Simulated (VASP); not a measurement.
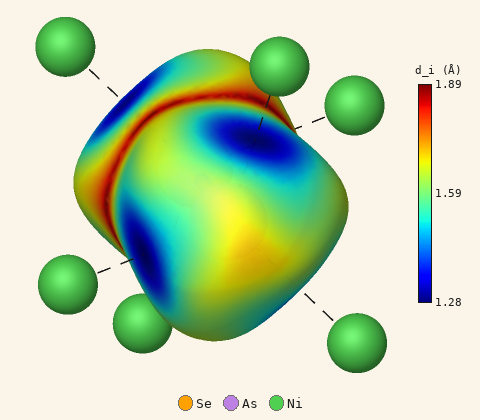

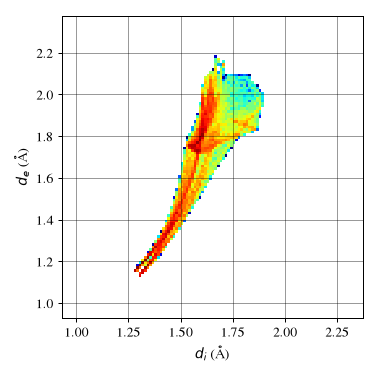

Hirshfeld surface computed for one AsSe unit (covalently bonded non-metal atoms) in NiAsSe (P2_13), coloured by d_i. Dashed lines lead to the closest neighbours outside. The second picture is its fingerprint plot, coloured by area on a logarithmic scale (blue little, red much).

The surface is where the fragment's share of the procrystal density (the sum of the densities of spherically averaged neutral Hartree-Fock atoms) equals one half. d_i and d_e are the distances from the surface to the nearest nucleus inside and outside.

The cell is taken from an entry of the Crystallography Open Database, as set up for an electronic-structure calculation.

```
Se As Ni
1.0
     5.84690    0.00000    0.00000
     0.00000    5.84690    0.00000
     0.00000    0.00000    5.84690
Se As Ni
4 4 4
Direct
  0.62110 0.87890 0.12110
  0.87890 0.12110 0.62110
  0.12110 0.62110 0.87890
  0.37890 0.37890 0.37890
  0.37920 0.12080 0.87920
  0.12080 0.87920 0.37920
  0.87920 0.37920 0.12080
  0.62080 0.62080 0.62080
  0.99990 0.50010 0.49990
  0.50010 0.49990 0.99990
  0.49990 0.99990 0.50010
  0.00010 0.00010 0.00010
```

Question: What is the shortest distance from the fragment to an atom outside it?

Answer: As–Ni, 2.43 Å.

Question: How is the surface shared among contacts (nearest atom inside ··· nearest atom outside)?

Answer: Se···Ni 34 %, As···Ni 34 %, Se···As 15 %, As···Se 15 %, Se···Se 1.7 %, As···As 1.7 %. The surface faces 18 neighbours with more than 2 % of its area each: 6 As + 6 Ni + 6 Se.

Question: Give the size and shape of the surface.

Answer: It encloses about 31.6 Å³, has an area of about 53 Å² and a globularity of 0.91 (1 for a sphere).

Question: Where does the fingerprint reach closest to the origin?

Answer: The smallest d_i + d_e is about 2.4 Å, which belongs to the shortest contact, As···Ni at 2.43 Å; d_e runs from 1.13 to 2.17 Å.

Time and hardware: the PBE single point behind this (12 atoms in its input) took 5.3 min of wall time on one MPI rank of Intel Xeon Platinum 8488C (Sapphire Rapids). The command was `mpirun -np 1 vasp_std > vasp.out`. The host was shared with other jobs.
